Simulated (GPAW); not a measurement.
## Electronic structure of LiTiTe$_{2}$ in real space

```cif
data_structure
_symmetry_space_group_name_H-M 'P 1'
_symmetry_Int_Tables_number 1
_cell_length_a 4.0021
_cell_length_b 4.0021
_cell_length_c 6.8785
_cell_angle_alpha 90.000
_cell_angle_beta 90.000
_cell_angle_gamma 120.000
_cell_volume 95.41
loop_
_atom_site_label
_atom_site_type_symbol
_atom_site_fract_x
_atom_site_fract_y
_atom_site_fract_z
_atom_site_occupancy
Te1 Te 0.66667 0.33333 0.76136 1
Te2 Te 0.33333 0.66667 0.23864 1
Ti1 Ti 0.00000 0.00000 0.00000 1
Li1 Li 0.00000 0.00000 0.50000 1
```

Space group P-3m1; a structure from a database of computed crystals, not necessarily the ambient phase.

Level of theory: GPAW 26.7.0, GPAW Kohn-Sham DFT of a periodic cell, PBE, GPAW PAW data sets (gpaw-data 1.2.1).

In a PAW calculation such maps are meaningful between the atoms, not at the nuclei.

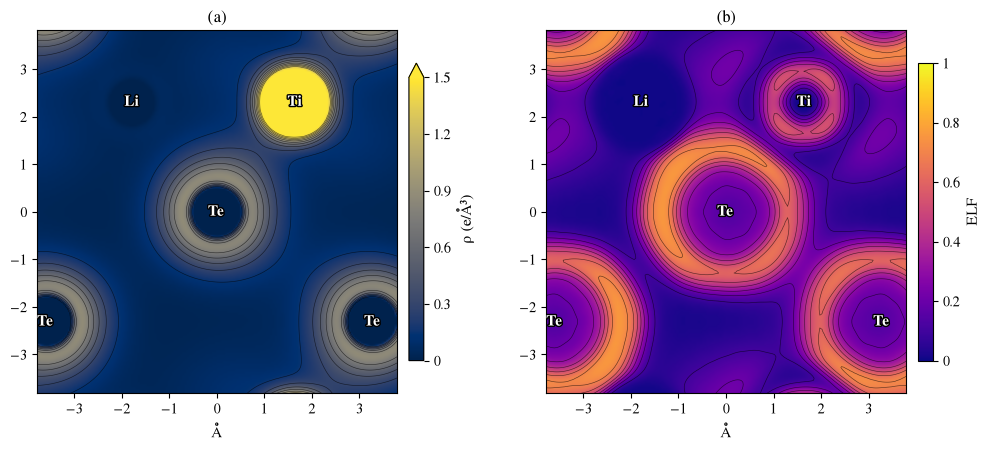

Figure 1. (a) valence electron density; (b) electron localisation function on the (110) plane of the conventional cell.

### What do the fields say about this system?

Atoms in the plane: Te, Ti and Li. Ti–Te (2.83 Å): the density is about 0.32 e/Å³ at the midpoint, with its minimum of 0.28 e/Å³ about 1.2 Å from Ti; the ELF peaks at about 0.70 in the valence shell of Te, 1.3 Å from its nucleus, and is about 0.60 at the midpoint. Li–Te (2.93 Å): ρ is about 0.19 e/Å³ halfway; the ELF peaks at about 0.75 in the valence shell of Te, 1.4 Å from its nucleus, and is about 0.75 at the midpoint. Between the atoms the lowest density in this plane is 0.02 e/Å³. The features right at Ti lie inside the PAW spheres, where the map follows smoothed inner orbitals and isn't to be read closely.

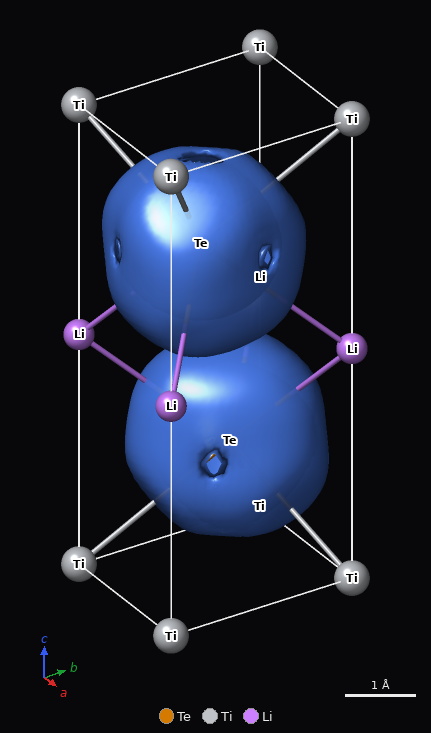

Figure 2. Isosurface of the electron localisation function at 0.6 (blue), seen slightly off an axis. Only the valence region is drawn (cores and ρ < 0.01 e/Å³ removed). Sticks mark near contacts.

### Identify the bonds, lone pairs and shells in this picture.

The ELF exceeds this value in two regions wrapped around Te (the valence shell of each), counted in one cell of 4 atoms. Regions shared between cells count once.

The PBE single point behind this (4 atoms in its input) took 77 s of wall time on one thread of Arm Neoverse V2. The host was shared with other jobs, which can slow a run.
